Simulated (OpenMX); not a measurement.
# Energy of BaSi2 along an even scaling of the cell

System: BaSi2 (P-3m1, 3 atoms in the cell).
Method: Kohn-Sham DFT of a periodic cell, LDA, OpenMX 2013 LDA set, no spin polarisation (OpenMX 3.8.5).

The 7 runs differ only in the geometry, by an even scaling of the cell at fixed fractional positions. The structure derives from a Materials Project entry.

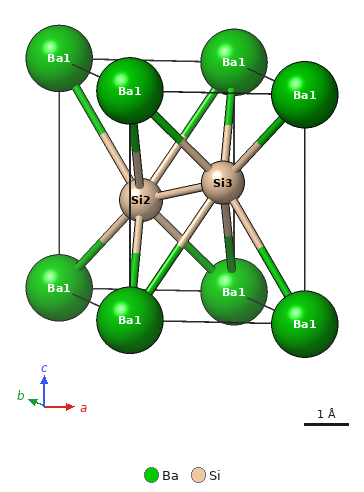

Figure 1. The structure of run 4 (ball-and-stick view of the cell of the calculation, seen slightly off an axis; atoms are numbered from 1 in the order of the input). An atom can appear more than once, as a periodic image.

**Input of run 4**
```
System.CurrrentDirectory             ./
System.Name                          BaSi2
DATA.PATH                            ./DFT_DATA13
level.of.stdout                      1
level.of.fileout                     0
Species.Number                       2
<Definition.of.Atomic.Species
  Ba  Ba10.0-s3p2d2          Ba_CA13
  Si  Si7.0-s2p2d1           Si_CA13
Definition.of.Atomic.Species>

Atoms.Number                         3
Atoms.SpeciesAndCoordinates.Unit     FRAC
<Atoms.SpeciesAndCoordinates
    1  Ba    0.0000000000    0.0000000000    0.0000000000   5.000  5.000
    2  Si    0.3333333333    0.6666666667    0.4357641500   2.000  2.000
    3  Si    0.6666666667    0.3333333333    0.5642358500   2.000  2.000
Atoms.SpeciesAndCoordinates>

Atoms.UnitVectors.Unit               Ang
<Atoms.UnitVectors
     4.0620253061    0.0000000000    0.0000000000
    -2.0310126531    3.5178171059    0.0000000000
     0.0000000000    0.0000000000    5.4091081100
Atoms.UnitVectors>

scf.XcType                           LDA
scf.SpinPolarization                 off
scf.ElectronicTemperature            580.226
scf.energycutoff                     300.0
scf.maxIter                          100
scf.EigenvalueSolver                 band
scf.Kgrid                            9 9 5
scf.Mixing.Type                      rmm-diisk
scf.Init.Mixing.Weight               0.05
scf.Min.Mixing.Weight                0.001
scf.Max.Mixing.Weight                0.3
scf.Mixing.History                   25
scf.Mixing.StartPulay                8
scf.criterion                        1.0e-8
scf.stress.tensor                    on
MD.Type                              nomd
Band.dispersion                      on
Band.Nkpath                          9
<Band.kpath
   16   0.000000  0.000000  0.000000    0.500000  0.000000  0.000000  G M
    9   0.500000  0.000000  0.000000    0.333333  0.333333  0.000000  M K
   19   0.333333  0.333333  0.000000    0.000000  0.000000  0.000000  K G
   11   0.000000  0.000000  0.000000    0.000000  0.000000  0.500000  G A
   16   0.000000  0.000000  0.500000    0.500000  0.000000  0.500000  A L
    9   0.500000  0.000000  0.500000    0.333333  0.333333  0.500000  L H
   19   0.333333  0.333333  0.500000    0.000000  0.000000  0.500000  H A
   11   0.500000  0.000000  0.500000    0.500000  0.000000  0.000000  L M
   11   0.333333  0.333333  0.000000    0.333333  0.333333  0.500000  K H
Band.kpath>
```

Command:
```bash
openmx BaSi2.dat -nt 1 > BaSi2.std
```

Run 5 has the same physical settings and fractional positions; its lattice vectors (Å) are:
```
   4.088927    0.000000    0.000000
  -2.044463    3.541115    0.000000
   0.000000    0.000000    5.444931
```

**Results, with one run withheld**

| run | volume per atom (Å³) | free energy per atom, from the lowest run given (meV) |
| --- | --- | --- |
| 1 | 24.219 | 0.16 |
| 2 | 24.734 | 0.00 |
| 3 | 25.249 | 3.80 |
| 4 | 25.764 | 11.09 |
| 5 | 26.280 | ? |
| 6 | 26.795 | 34.66 |
| 7 | 27.310 | 50.10 |

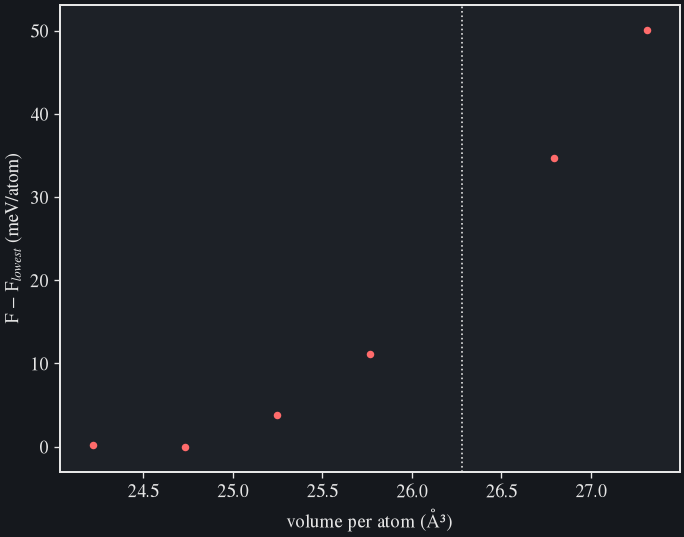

Figure 2. Free energy per atom of the runs given; the dotted line marks run 5.

What should run 5 give?

A cubic polynomial in V^(−2/3) (the Birch–Murnaghan form), fitted to the 6 runs given, misses them by at most 0.02 meV per atom. With x = V^(−2/3) − 0.11501 Å⁻², it reads F = 9.035 − 5301.2 x + 7.2674e+05 x² + 3.7221e+06 x³ (meV per atom). At run 5 it gives 21.53 meV per atom, and the run itself gives 21.52. The fit has its minimum at 24.496 Å³ per atom, where V d²F/dV² gives 62.6 GPa. Cell shape and fractional positions are held, so this is the stiffness under even scaling; the relaxed bulk modulus wasn't computed.

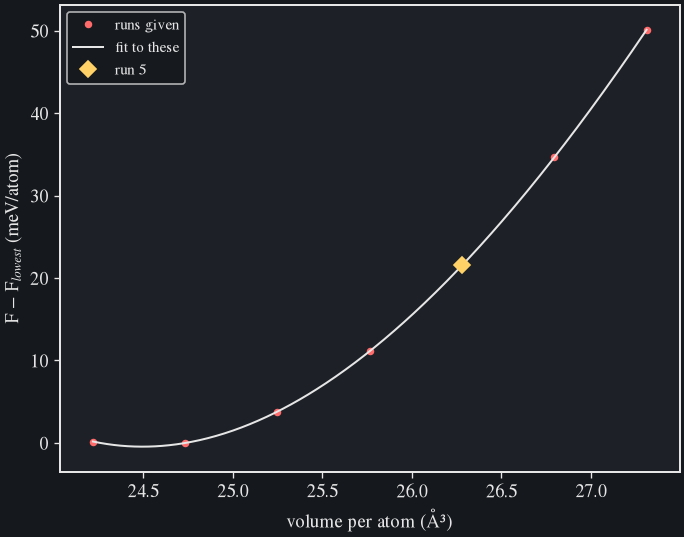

Figure 3. The fit and the withheld run.

**Some lines of the output (run 5)**
```
[...]
  Cell_Volume =    532.032572482407 (Bohr^3)
        Total energy (Hartree) at MD = 1
   kloop=0
   kloop=1
   kloop=202
```

Notes: With a small basis of atomic orbitals these values can differ much from converged plane-wave results.

Wall times with 3 atoms in the input: LDA single point (6 runs), 2.3 to 2.8 min each; LDA band structure, 3.1 min. They ran on one thread of Intel Xeon Platinum 8488C (Sapphire Rapids). This isn't a like-for-like benchmark. The hosts were shared with other jobs.
